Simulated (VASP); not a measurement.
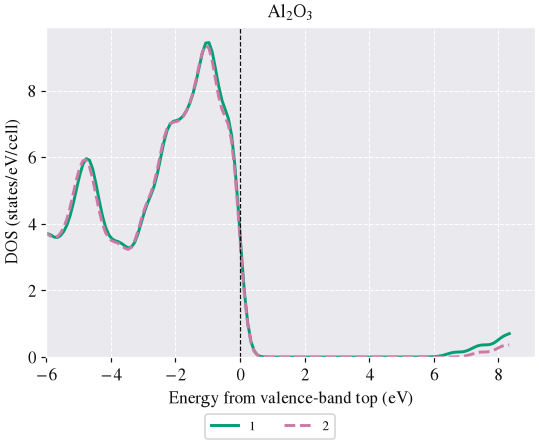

Total densities of states of Al2O3, space group R-3, 10 atoms in the primitive cell (a = 4.798 Å, c = 13.388 Å (hexagonal axes)), by two methods on the same cell. The DOS curves are built from the levels of the k mesh with Gaussians 0.55 eV wide, which also blur the band edges; ripples of that width can come from the mesh. Each is counted from its own valence-band top.

Q: Which curve is which? The methods: r2SCAN, revPBE.

A: 1 is revPBE; 2 is r2SCAN. revPBE gives a gap of 6.16 eV and r2SCAN gives a gap of 6.94 eV.

Settings. revPBE: VASP PAW PBE potentials, release 64 (Al, O), no spin polarisation, no spin-orbit coupling, 7×7×7 k mesh, 520 eV cutoff, Fermi-Dirac smearing of 0.05 eV (VASP 6.6.1). r2SCAN: VASP PAW PBE potentials, release 64 (Al, O), no spin polarisation, no spin-orbit coupling, 7×7×7 k mesh, 520 eV cutoff, Fermi-Dirac smearing of 0.05 eV (VASP).

Gaps are the smallest over all k points computed. The PAW data sets were made with another functional. LDA, GGA and most meta-GGA functionals understate gaps. The usual form of Al2O3 is corundum.

Wall times with 10 atoms in the input: revPBE band structure, 10 min on one MPI rank of Intel Xeon Platinum 8175M (Skylake/Cascade Lake); r2SCAN band structure, 17 min on one MPI rank of Intel Xeon Platinum 8488C (Sapphire Rapids). The times give a sense of scale, and aren't a controlled comparison. The hosts were shared with other jobs.
